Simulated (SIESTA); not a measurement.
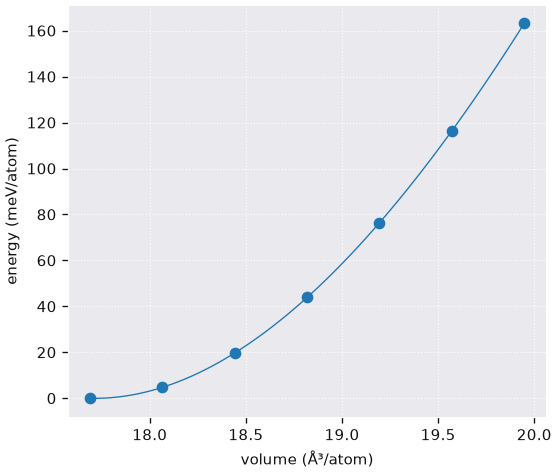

The figure shows the energy against volume.

Calculation (SIESTA 5.4.2): DFT in numerical atomic orbitals with pseudopotentials, no spin polarisation; energies at scaled volumes of the given cell, shape and fractions fixed, counted from the fit's minimum, third-order Birch-Murnaghan fit. Level: LDA.

Q: For which of these solids was it computed?
A. CdAs₂, I4_122 (No. 98)
B. AlRh, Pm-3m (No. 221)
C. Ta, P6_3/mmc (No. 194)

A: C, Ta: energy from 0 meV/atom to 163 meV/atom, V0 17.71 Å³/atom, B0 225 GPa. The others give: CdAs₂, energy from 0.41 meV/atom to 37.29 meV/atom, V0 24.65 Å³/atom, B0 64.3 GPa; AlRh, energy from 0.16 meV/atom to 58.11 meV/atom, V0 12.88 Å³/atom, B0 226 GPa.

For AlRh, limits of the calculation: mulliken charges of long orbitals.

For CdAs₂, limits of the calculation: mulliken charges of long orbitals; the atomic fractions, and in a volume scan the shape, are frozen while scaling, which makes layered, chain and framework solids too stiff.

For Ta, limits of the calculation: the fit and the printed pressures may not fully agree, or the minimum may lie near the end of the range; mulliken charges of long orbitals; short basis over semicore shells; the atomic fractions, and in a volume scan the shape, are frozen while scaling, which makes layered, chain and framework solids too stiff.

Run times: 3 timed runs behind this (LDA equation of state; inputs of 2 to 6 atoms) took 7.4 to 45 min of wall time each, on one thread of various Arm Neoverse and Intel Xeon processors. The hosts were shared, so the times are rough.
